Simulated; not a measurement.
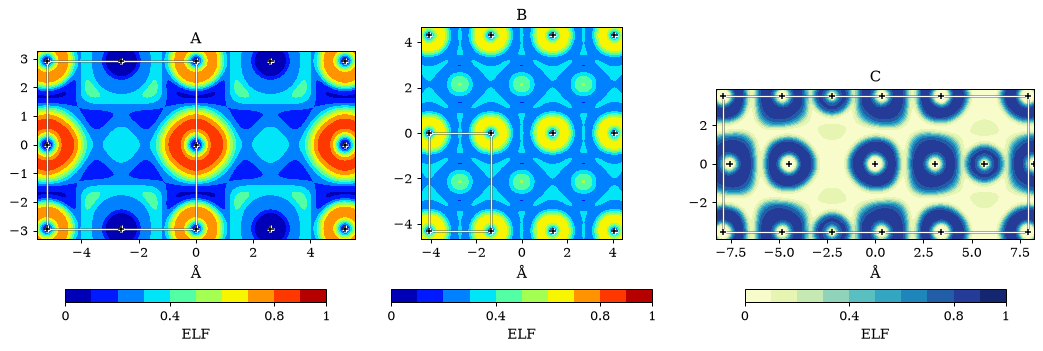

The electron localisation function of 3 systems, each on a plane through atoms (crosses mark nuclei in the plane).

Computed with DFT PBE, scalar-relativistic, plane waves, PAW.

System 1: Ru, the (100) plane of the conventional cell. Space group P6₃/mmc; computed without spin polarisation.

System 2: Nb2InC, the (101) plane of the conventional cell. Space group P4/mmm; started from the CaFeO2_123 prototype, which need not be the ambient phase; computed without spin polarisation.

```xyz
4
Lattice="5.2070 0.0000 0.0000 0.0000 5.2070 0.0000 0.0000 0.0000 2.6853" Properties=species:S:1:pos:R:3 pbc="T T T"
Nb    2.6035    0.0000    0.0000
Nb    0.0000    2.6035    0.0000
In    0.0000    0.0000    0.0000
C     2.6035    2.6035    1.3427
```

System 3: Ba2ZrS4, the (11̄0) plane of the conventional cell. Space group I4/mmm; a structure from a database of computed crystals, not necessarily the ambient phase; started from the database_139 prototype, which need not be the ambient phase.

> Match each panel to its system.

Panel A is system 2, Nb2InC: the plane holds Nb, In and C. Nb–In (2.60 Å): the ELF is about 0.35 at the midpoint. Panel B is system 1, Ru: the plane holds Ru. Ru–Ru (2.72 Å): the ELF is about 0.30 at the midpoint. Panel C is system 3, Ba2ZrS4: the plane holds Ba, Zr and S. Ba–S (3.08 Å): the ELF peaks at about 0.85 in the valence shell of S, 0.8 Å from its nucleus, and drops to about 0.15 between the two atoms (an ionic contact with no shared pair).

Run times: 3 timed runs behind this (PBE cell relaxation; inputs of 2 to 7 atoms) took 4.9 s to 4.1 min of wall time each, on 1 to 4 threads of Arm Neoverse N1 or Intel Xeon Platinum 8488C (Sapphire Rapids). Launch command of the longest: `dft run input.yaml --threads 1 --pin off --max-ram 2560MiB --backend cpu --events-out ev --progress --plain --runs-dir out`. The hosts were shared, and the program was a development build.
